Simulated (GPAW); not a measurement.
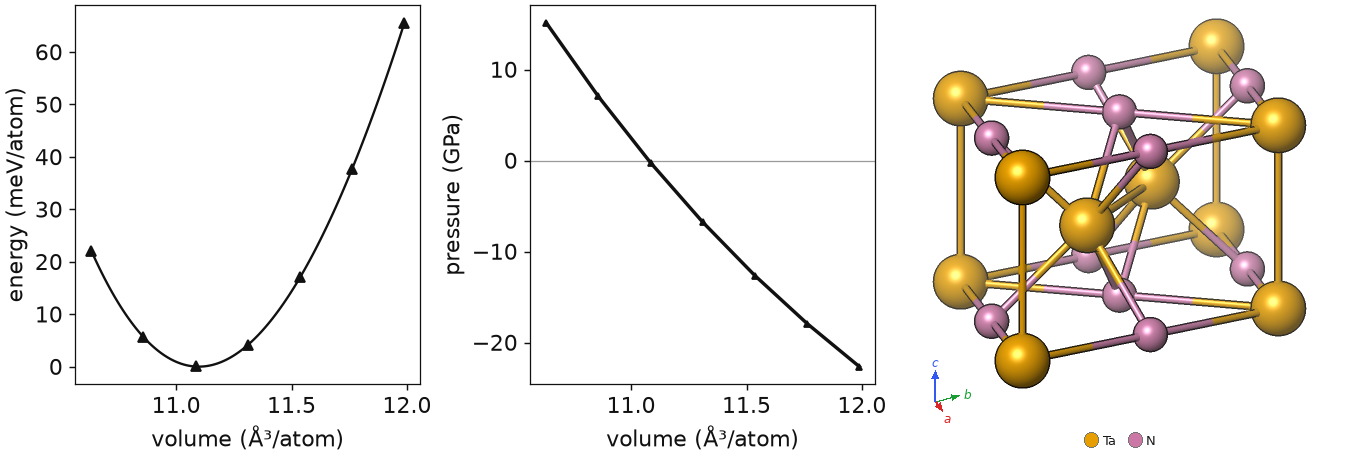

Method: PAW DFT in plane waves, on a grid or in atomic orbitals, no spin polarisation; energies at scaled volumes of the given cell, shape and fractions fixed, counted from the fit's minimum, third-order Birch-Murnaghan fit (GPAW 26.7.0). Level: LDA.

- k mesh: 4×4×6
- occupations: Fermi–Dirac
- smearing width: 0.05 eV
- potentials: GPAW PAW data sets (gpaw data 1.2.1)
- wave cutoff: 800 eV
- program settings: basis pw

Cell as given: a = 5.191 Å, b = 5.191 Å, c = 2.908 Å, α = 90.00°, β = 90.00°, γ = 120.00°; 6 atoms.

**Figure.** Energy and pressure against volume for TaN, space group P6/mmm (No. 191). The conventional cell is drawn beside the plot.

A third-order Birch–Murnaghan fit gives V0 = 11.10 Å³/atom, B0 = 336 GPa and B′ = 4.2. The energy is 22.15 meV/atom at volume 10.63 Å³/atom and 65.62 meV/atom at 11.99 Å³/atom; the lowest computed point is at volume 11.08 Å³/atom (0.04 meV/atom), in a single well. The pressure falls from 15.16 GPa at volume 10.63 Å³/atom to −22.65 GPa at 11.99 Å³/atom, and changes sign near 11.08 Å³/atom.

Note: the atomic fractions, and in a volume scan the shape, are frozen while scaling, which makes layered, chain and framework solids too stiff.

Time and hardware: the LDA equation of state behind this (6 atoms in its input) took 5.8 min of wall time on one thread of Arm Neoverse V2. The host was shared with other jobs, which can slow a run.
